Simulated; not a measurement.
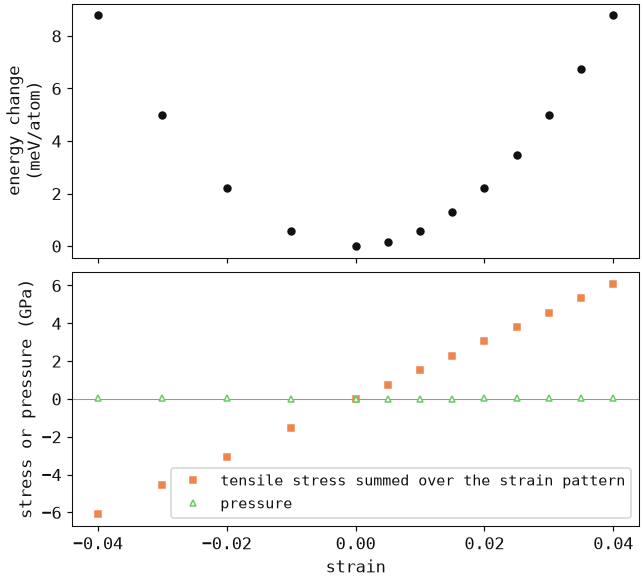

The figure shows the energy change, tensile stress summed over the strain pattern and pressure against strain for ZrO₂, space group P4_2/nmc (No. 137).

Cell as given: a = 3.621 Å, b = 3.621 Å, c = 5.282 Å, α = 90.00°, β = 90.00°, γ = 90.00°; 6 atoms.

How it was computed, with an electronic-structure code: homogeneous strain of a crystal along one Voigt pattern with engineering shear, fractional coordinates fixed, by plane-wave density functional theory with PAW datasets, free energies less that of the undisturbed cell, pressure positive in compression; scalar-relativistic. Level: PBE, no spin polarisation.

- wave cutoff: 420 eV
- k mesh: 6×6×4
- occupations: Gaussian
- smearing width: 0.05 eV
- k shift: (0, 0, 0) (mesh steps)
- start: relaxed
- strain pattern: (0, 0, 0, 0, 0, 1) (xx yy zz yz xz xy with engineering shear)

The points at strain −0.03, −0.01, 0.02 and 0.04 follow from computed ones by symmetry.

Tabulate the plotted points.

| strain | energy change (meV/atom) | tensile stress summed over the strain pattern (GPa) | pressure (GPa) |
| --- | --- | --- | --- |
| −0.040 | 8.78 | −6.1 | 0.071 |
| −0.030 | 4.98 | −4.6 | 0.043 |
| −0.020 | 2.22 | −3.0 | 0.024 |
| −0.010 | 0.58 | −1.5 | 0.012 |
| 0.000 | 0.00 | 0.0 | 0.008 |
| 0.005 | 0.16 | 0.8 | 0.009 |
| 0.010 | 0.58 | 1.5 | 0.012 |
| 0.015 | 1.28 | 2.3 | 0.017 |
| 0.020 | 2.22 | 3.0 | 0.024 |
| 0.025 | 3.47 | 3.8 | 0.032 |
| 0.030 | 4.98 | 4.6 | 0.043 |
| 0.035 | 6.76 | 5.3 | 0.056 |
| 0.040 | 8.78 | 6.1 | 0.071 |

Cost: 9 of the runs behind this (PBE single point; inputs of 6 atoms) took 1.1 to 4.1 s of wall time each (median 4.1 s), on 1 to 2 threads of Arm Neoverse V1 or Intel Xeon Platinum 8488C (Sapphire Rapids). Launch command of the longest: `dft run input.yaml --threads 1 --pin off --max-ram 2560MiB --backend cpu --events-out ev --progress --plain --runs-dir out`. The hosts were shared, and the program was a development build.
